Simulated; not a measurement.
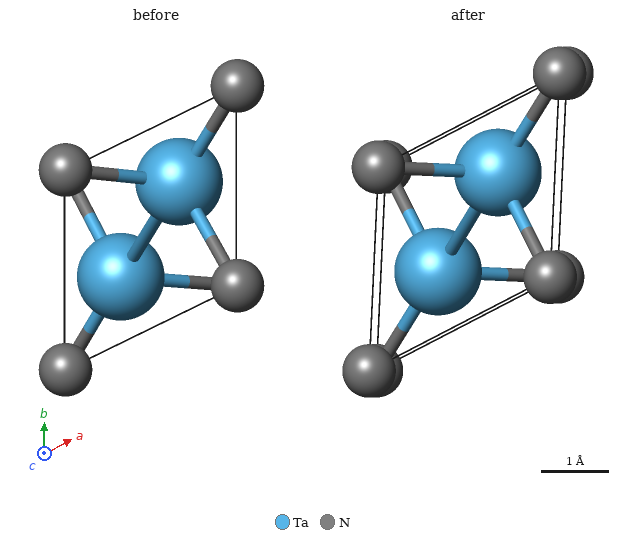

The structure of a crystal of Ta2N (set up in P1) before (left) and after (right) a relaxation, at one scale.

Style: ball-and-stick. Shown: the reduced cell, along the c axis. Lengths and directions refer to the drawn axes.

Case: all atoms moved at random, sigma 0.02 Å for each component, cell strained at random, sigma 0.03; relaxed back.

The calculation used DFT PBEsol, scalar-relativistic, plane waves, PAW. (plane-wave cutoff 420 eV; k-point mesh 12 × 12 × 8; occupations gaussian; smearing width 0.15 eV; no spin polarisation; cell and atoms relaxed; force threshold 0.01 eV/Å; at most 80 steps)

### What changed between the two?

The energy falls by 94.9 meV per atom in 5 accepted moves (7 points after the start). Largest force component: 1 eV/Å at the start, 0.00044 eV/Å at the end. Pressure: 8.76 GPa at the start and 0.00 GPa at the end. The SCF was repeated twice at an unchanged geometry on a basis and grid sized afresh for the cell, which shifted the energy by 1.8 meV per atom at most. The atom that moves furthest relative to the cell is the N atom (0.023 Å along [−3 −1 0]). Largest moves by element: N 0.023 Å, Ta 0.021 Å. The volume changes by +1.9 %, with a 2.894 → 3.081 Å (+6.5 %), b 3.019 → 3.081 Å (+2.1 %), c 4.955 → 4.818 Å (−2.8 %), α 89.8° → 90.0°, β 87.5° → 90.0°, γ 64.0° → 60.0°. Among the contacts that change: Ta–Ta 2.894 → 3.081 Å, Ta–Ta 3.086 → 2.971 Å, Ta–Ta 3.099 → 3.018 Å, N–Ta 2.084 → 2.156 Å. Bond angles that change, for instance: Ta–N–Ta 94.3° → 88.8°, Ta–N–Ta 87.0° → 91.2°, Ta–N–Ta 88.1° → 91.2°. The space group (tolerance 0.01 Å) goes from P1 (No. 1) to P-3m1 (No. 164).

Time and hardware: the PBEsol cell relaxation behind this (3 atoms in its input) needed 3.3 min of wall time on 2 threads of Arm Neoverse V1, with a peak memory of 0.7 GiB. Command: `dft run input.yaml --threads 2 --pin off --max-ram 5120MiB --backend cpu --events-out ev --progress --plain --runs-dir out`. The host was shared, so the time is rough. The program was a development build.
